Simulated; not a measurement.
## Run report: Al3GaN4, single-point calculation

The run: single-point calculation of Al3GaN4 (Pm, 8 atoms in the cell). Method and program: DFT PBEsol, scalar-relativistic, plane waves, PAW, no spin polarisation.

The structure derives from a Materials Project entry. It belongs to a series of runs on one base structure; here: mode 10 (414.8 1/cm) frozen in, largest displacement +0.060 A. Figures and captions count atoms from 1; the log counts them from 0 in places.

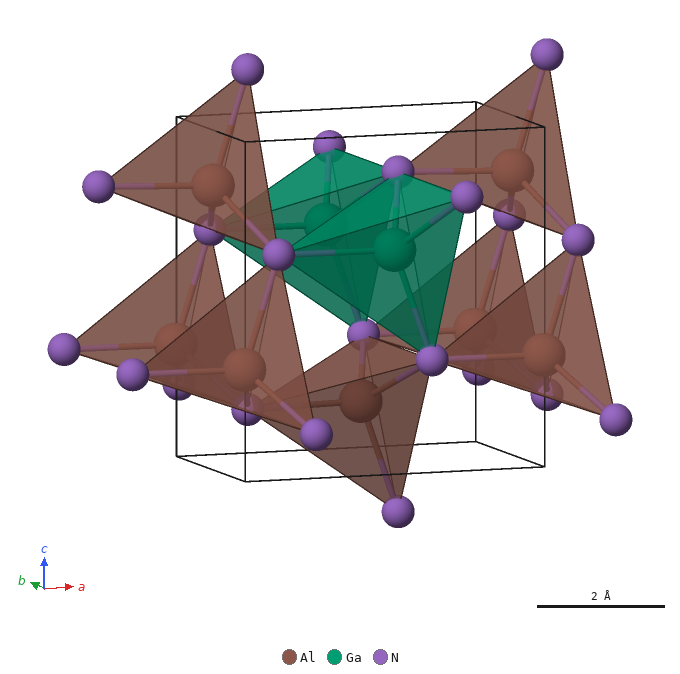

The structure (polyhedral view of the cell of the calculation, seen slightly off an axis; polyhedra are completed across the faces of the cell). An atom can appear more than once, as a periodic image.

### The input
```yaml
crystal:
  lattice:
    - [5.0434079713, 0.0, 0.0001149907]
    - [0.0, 3.1300738974, 0.0]
    - [-0.0032362569, 0.0, 5.4179919474]
  atoms:
    - { symbol: Al, position: [0.5006624663, 0.5, 0.1783966913] }
    - { symbol: Al, position: [0.0069061256, 0.5, 0.8345254195] }
    - { symbol: Al, position: [-0.0027713028, 0.0, 0.3296920056] }
    - { symbol: Ga, position: [0.4978018533, 0.0, 0.6605606874] }
    - { symbol: "N", position: [0.1120042866, 0.0, 0.6622254595] }
    - { symbol: "N", position: [0.1231032753, 0.5, 0.1703212478] }
    - { symbol: "N", position: [0.6254062975, 0.5, 0.8472925696] }
    - { symbol: "N", position: [0.6245594666, 0.0, 0.3312834634] }
basis:
  ecutwfc: 420
kpoints:
  mp_grid: { grid: [6, 8, 4] }
hamiltonian:
  xc: pbesol
scf:
  occupations: { method: gaussian, width: 0.05 }
output:
  forces: true
  stress: true
  eigenvalues: true
  write_density: true
  write_potential: true
  elf: true
  volumetric_format: npy
```

Run on 2 threads of AMD EPYC (Zen 5), 32 GiB of memory available, shared host.

Command:
```bash
dft run input.yaml --threads 2 --pin off --max-ram 5120MiB --backend cpu --events-out ev --progress --plain --runs-dir out
```

### What the program printed
```
Engine: dft, x86_64-unknown-linux-gnu
Pseudopotentials: kind: paw
Pseudopotential: Al, paw, valence charge 3, recommended cutoff 420 eV (normal), Al.paw
Pseudopotential: Ga, paw, valence charge 13, recommended cutoff 420 eV (normal), Ga.paw
Pseudopotential: N, paw, valence charge 5, recommended cutoff 420 eV (normal), N.paw
Functional definition: PBEsol
  exchange = pbesol_x
  correlation = pbesol_c
Crystal: 8 atoms, lattice volume = 85.530 Å³
Basis set: ecut = 420 eV, 1681 PW (Γ), exchange–correlation on 72×48×80 points (8 copies of the dense FFT grid, shifted against one another)
Bands: 29, of which v1, the nominal top of the filled ones, is band 21 counted from 1 (20 counted from 0)
Symmetry: 2 space group operations
Space group: Pm (ITA 6), of the structure as read, at distance tolerance 4.4e-5 Å
k-points: 70 of 192 (time reversal used)
Non-local potential: Al, projectors of the file, l = 0: 2, l = 1: 2, l = 2: 1
Non-local potential: Ga, projectors of the file, l = 0: 2, l = 1: 2, l = 2: 3, l = 3: 1
Non-local potential: N, projectors of the file, l = 0: 2, l = 1: 2, l = 2: 1
PAW form: soft (Blöchl's): semilocal exchange-correlation on the pseudo side does not see the compensation charge
PAW frozen core: Al, regenerated for the run's functional, and the local potential with it (the file was generated under x = pbe(κ = 0.804, μ = 0.2195149727645171), c = pbe(β = 0.06672455060314922))
PAW frozen core: Ga, regenerated for the run's functional, and the local potential with it (the file was generated under x = pbe(κ = 0.804, μ = 0.2195149727645171), c = pbe(β = 0.06672455060314922))
PAW frozen core: N, regenerated for the run's functional, and the local potential with it (the file was generated under x = pbe(κ = 0.804, μ = 0.2195149727645171), c = pbe(β = 0.06672455060314922))
PAW one-centre angular grid: Al, 110 points (default); XC on 64 Gauss nodes
PAW one-centre angular grid: Ga, 590 points (default); XC on 64 Gauss nodes
PAW one-centre angular grid: N, 110 points (default); XC on 64 Gauss nodes
Initial density: superposition of atomic densities (neutral atoms: chi_scale 0, normalization atom), corrected by the library's trained network
Initial wavefunctions: pseudopotential atomic-orbital guess
Functional: x = pbesol(κ = 0.804, μ = 0.12345679012345678), c = pbesol(β = 0.046)
SCF iter   1: F=—  HF=-6840.641250 eV  |F-HF|=—  |Δ(HF+E_count)|=         —  Δρ=1.11e-2  dr2=1.10e-1  ethr=1.77e-3  ⟨swp⟩=6.4  Hψ=9979  notcnv=0  defer=16
preconditioner: auto → Resta (q_TF=auto, 2.423 Å⁻¹)  ε∞=4.2  [insulator: Δε(μ)=3.241 eV  Ē_g=14.559 eV  σ=0.050 eV  W_gap=1.00  n_scr=20 (ndim 8)  ℏωp=26.0 eV  f_vac=0.000  D(μ)=0.00/eV (n_scr^D=0)  ε∞_Penn≈4.2]
SCF iter   2: F=—  HF=-6840.609754 eV  |F-HF|=—  |Δ(HF+E_count)|=   3.15e-2  Δρ=1.74e-3  dr2=2.74e-3  ethr=2.62e-4  ⟨swp⟩=2.4  Hψ=3767  notcnv=0  defer=226
SCF iter   3: F=—  HF=-6840.609338 eV  |F-HF|=—  |Δ(HF+E_count)|=   4.15e-4  Δρ=9.18e-4  dr2=7.43e-4  ethr=6.53e-6  ⟨swp⟩=1.8  Hψ=2564  notcnv=0  defer=226
SCF iter   4: F=—  HF=-6840.609217 eV  |F-HF|=—  |Δ(HF+E_count)|=   1.22e-4  Δρ=2.32e-4  dr2=4.81e-5  ethr=1.77e-6  ⟨swp⟩=2.7  Hψ=3215  notcnv=0  defer=226
SCF iter   5: F=—  HF=-6840.609052 eV  |F-HF|=—  |Δ(HF+E_count)|=   1.65e-4  Δρ=9.74e-5  dr2=7.63e-6  ethr=1.14e-7  ⟨swp⟩=2.0  Hψ=3265  notcnv=0  defer=226
SCF iter   6: F=—  HF=-6840.609052 eV  |F-HF|=—  |Δ(HF+E_count)|=   7.03e-9  Δρ=2.87e-5  dr2=8.17e-7  ethr=1.82e-8  ⟨swp⟩=2.1  Hψ=2986  notcnv=0  defer=226
SCF iter   7: F=-6840.609052 eV  HF=-6840.609052 eV  |F-HF|=2.88e-8  |Δ(HF+E_count)|=   1.52e-7  Δρ=8.84e-6  dr2=6.84e-8  ethr=2.38e-10  ⟨swp⟩=13.2  Hψ=15194  notcnv=0
SCF 1 converged in 7 iterations: F = -6840.609052 eV  dr2 = 6.84e-8
  greatest PAW one-centre occupation: 0.995 electrons in one spin orbital (limit 2), on the Ga atom at site 3 (counted from 0), in its partial waves of l = 2
```

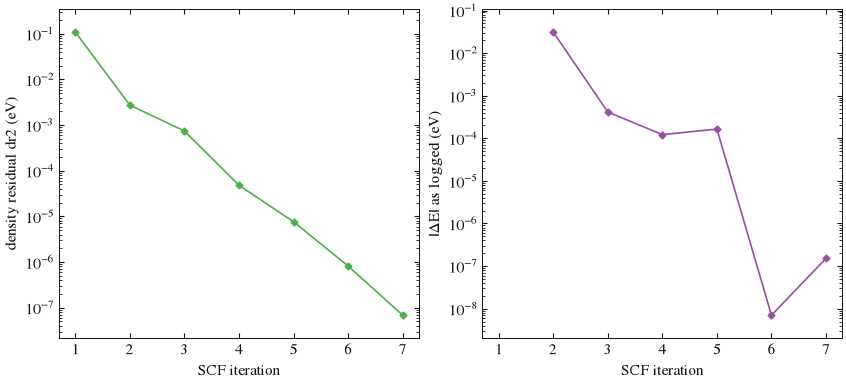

Convergence of the self-consistent field: density residual dr2 and size of the energy change against the SCF iteration. The residual falls at every step.

```
SCF converged after 7 iterations
Free energy (F): -6840.609052 eV
Harris-Foulkes:  -6840.609052 eV  (|F-HF|=2.88e-8)
Internal energy: -6840.609052 eV  (E = F + TS)
E sigma→0 (E₀):  -6840.609052 eV
Fermi energy:    9.511144 eV
--- Per-component energies (eV) ---
  E_band       = 22.990944
  E_kinetic    = 722.836526
  E_local      = -3164.571264  (includes V_loc(G=0)·N_el)
  E_nonlocal   = 642.502126
  E_hartree    = 1392.761107
  E_xc         = -429.749621
  E_vxc        = -456.253244  (∫ρ·V_xc dr)
  E_paw        = -3809.208885  (= ΣΔE_a)
  E_vpaw       = -507.037930  (= ΣTr[D̂ρ^β])
  E_aug_tail   = 0.000281  (compensation charges beyond the density's cutoff)
  E_ewald      = -2196.212113
  E_core_change = 1.032790  (= ΣΔE_core)
  E_smearing   = -0.000000  (= −TS)
  E_closure    = 0.000000  (closes the sum)
  Σ components = -6840.609052   (vs F -6840.609052, Δ=0.00e0)
--- Forces (eV/Å), atoms counted from 1 ---
  atom   1  Al    -0.05758680    -0.00000000    -1.00095155
  atom   2  Al    -0.47671242     0.00000000     0.03781937
  atom   3  Al     0.35956387     0.00000000     0.16530473
  atom   4  Ga     0.29999644     0.00000000     1.39985642
  atom   5  N     -0.04067273     0.00000000     0.19817130
  atom   6  N     -0.02985560    -0.00000000    -0.14982563
  atom   7  N     -0.00834314    -0.00000000    -0.34400437
  atom   8  N     -0.04636230    -0.00000000    -0.30639381
  max |Σ_I F_I| component: 2.73e-5 eV/Å
--- Stress (GPa, compression-positive) ---
        0.312065       0.000000      -0.689673
        0.000000      -0.659999       0.000000
       -0.689688       0.000000       0.728514
  P = ⅓ Tr σ = 0.1269 GPa (1.269 kbar)
--- Band table (eV; the first three rows and the last of 70) ---
  k-point 0: bands = ["-7.6793", "-6.3897", "-6.1026", "-5.3790", "-5.1329", "-5.0723", "-5.0018", "-4.3521", "-3.9778", "1.2938", "2.0353", "3.2341", "4.1597", "5.3850", "5.6710", "6.6448", "6.7548", "6.9098", "7.6084", "7.6744", "7.8671", "11.1552", "13.1426", "13.5540", "13.6664", "15.2325", "17.4733", "17.9210", "18.0549"]
  k-point 1: bands = ["-7.4997", "-6.5117", "-6.0908", "-5.5791", "-5.1333", "-5.0748", "-5.0018", "-4.4152", "-3.9344", "1.5557", "2.5490", "3.3428", "3.8307", "5.5282", "5.8708", "6.3431", "6.5033", "6.6992", "6.8902", "7.5821", "7.8095", "12.0255", "13.4169", "14.0021", "14.3159", "15.2117", "17.0417", "17.3860", "17.8572"]
  k-point 2: bands = ["-7.1429", "-6.8533", "-6.0692", "-5.7359", "-5.1336", "-5.0790", "-5.0019", "-4.4073", "-3.9696", "2.1056", "2.4554", "3.8483", "4.2578", "4.9604", "5.3652", "5.7731", "6.2121", "6.9343", "6.9536", "7.3670", "7.7375", "13.1646", "13.3724", "14.6231", "14.9575", "15.5342", "15.9203", "16.8148", "17.5291"]
  k-point 69: bands = ["-6.2415", "-6.1742", "-5.8661", "-5.2367", "-5.1021", "-5.0270", "-4.5264", "-4.3838", "-3.7420", "1.4596", "1.8044", "1.9318", "2.1674", "5.8532", "6.0224", "6.0590", "6.0925", "6.2042", "6.2334", "6.4076", "6.4705", "12.3350", "12.5361", "12.7853", "13.0538", "15.4387", "16.5037", "16.5952", "17.0604"]
```

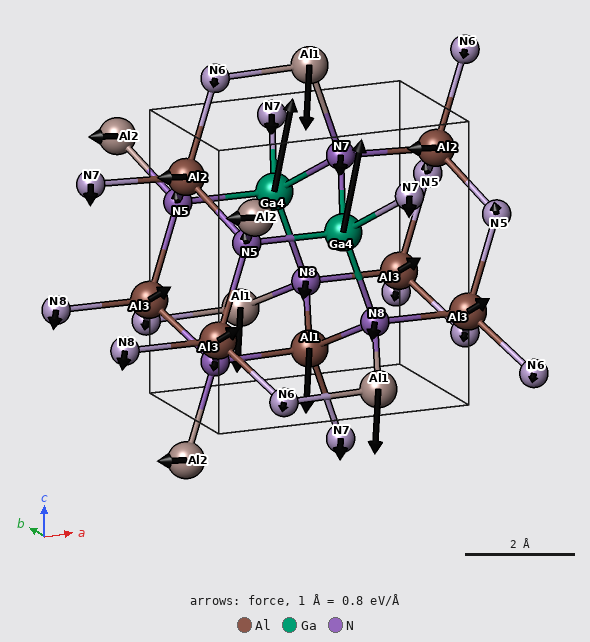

Forces on the atoms as black arrows (ball-and-stick view of the cell of the calculation, seen slightly off an axis; neighbours outside the cell are drawn fainter; atoms are numbered from 1 in the order of the input). The largest act on Ga4 (1.43 eV/Å); Al1 (1.00 eV/Å); Al2 (0.48 eV/Å). The geometry is not a stationary point of this energy.

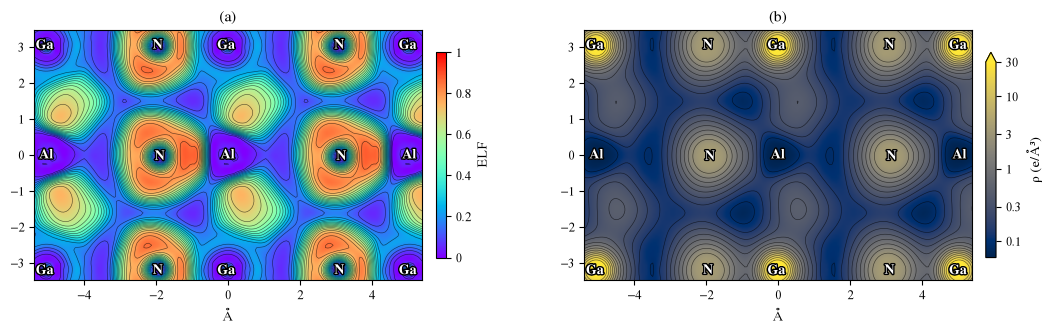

(a) ELF; (b) valence electron density on the (011̄) plane of the conventional cell. The section cuts through Al, Ga and N sites. Al–N (1.90 Å): ρ at the midpoint is about 0.67 e/Å³; the ELF is about 0.85 at the midpoint. Al–N (1.90 Å): ρ is about 0.67 e/Å³ halfway; the ELF is about 0.85 at the midpoint. Ga–N (1.95 Å): ρ at the midpoint is about 0.77 e/Å³; the ELF is about 0.45 at the midpoint. Away from the nuclei the density in this plane falls to 0.07 e/Å³ at its lowest. The plotted fields are those of the smooth pseudo-waves, so they aren't physical inside the PAW spheres.

### Results in brief

| quantity | value |
| --- | --- |
| outcome | converged |
| space group (tolerance 0.01 Å) | Pm (6) |
| electrons treated | 42 |
| free energy | −6840.6091 eV |
| Fermi energy | 9.511 eV |
| gap on the k-point mesh | 3.29 eV |
| pressure | 0.13 GPa |
| largest force (length of the vector) | 1.432 eV/Å |
| wall time | 3.2 s (CPU time 6.2 s) |
| peak memory | 0.48 GiB |
